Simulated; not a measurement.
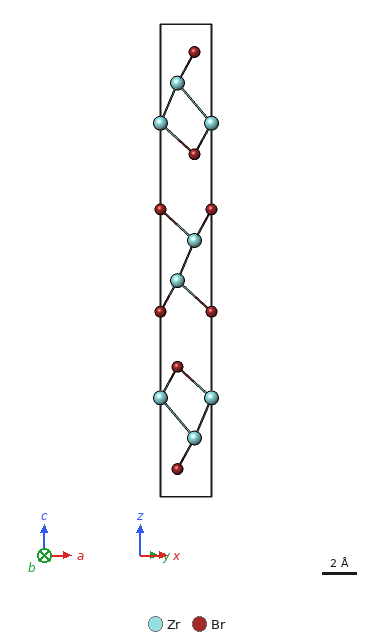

Solid ZrBr (R-3m): the ratio of the cell's length along z to its lengths across, counted as 1 for the reference, is changed at fixed volume (a c/a path), with the atoms kept at their fractional coordinates. x, y and z are the Cartesian axes of the input. The picture shows the reference cell. Style: ball-and-stick. Shown: the conventional cell (3 times the calculation's cell), along the b axis. Lengths and directions refer to the drawn axes.

Level of theory: DFT PBEsol, scalar-relativistic, plane waves, PAW. Settings: plane-wave cutoff 420 eV; k-point mesh 18 × 18 × 18; occupations gaussian; smearing width 0.15 eV; no spin polarisation. Energies (free energies at the smearing named) are counted from the cell as listed in its source, which wasn't relaxed.

The input:
```yaml
crystal:
  lattice:
    - [1.7515513874, 1.011258665, 9.357]
    - [-1.7515513874, 1.011258665, 9.357]
    - [0.0, -2.02251733, 9.357]
  atoms:
    - { symbol: Zr, position: [0.2092, 0.2092, 0.2092] }
    - { symbol: Zr, position: [0.7908, 0.7908, 0.7908] }
    - { symbol: Br, position: [0.3917, 0.3917, 0.3917] }
    - { symbol: Br, position: [0.6083, 0.6083, 0.6083] }
basis:
  ecutwfc: 420
kpoints:
  mp_grid: { grid: [18, 18, 18] }
hamiltonian:
  xc: pbesol
scf:
  occupations: { method: gaussian, width: 0.15 }
output:
  forces: true
  stress: true
  eigenvalues: true
```

Launched with:
```bash
dft run input.yaml --threads 1 --pin off --max-ram 2560MiB --backend cpu --events-out ev --progress --plain --runs-dir out
```

> Predict the energy profile (the relative ratio: 0.85, 0.92, 1.00, 1.10, 1.20).

```tsv
axial ratio over its reference value	ΔE (meV/atom)
0.85	131.6
0.92	36.7
1.00	0.0
1.10	38.3
1.20	152.3
```

Of the computed points the lowest is at the relative ratio 1.00, 0.0 meV/atom. The end points stand at 131.6 meV/atom (0.85) and 152.3 meV/atom (1.20). The unrelaxed reference is under a pressure of −1.1 GPa. The distortion keeps the space group R-3m. At the relative ratio 1.20 the cell of the drawing goes a 3.503 → 3.297 Å, b 3.503 → 3.297 Å, c 28.071 → 31.699 Å.

Cost: 5 of the runs behind this (PBEsol single point; inputs of 4 atoms) needed 65 s to 2 min of wall time each (median 72 s), on one thread of Arm Neoverse V1. The hosts were shared, so the times are rough. The program was a development build.
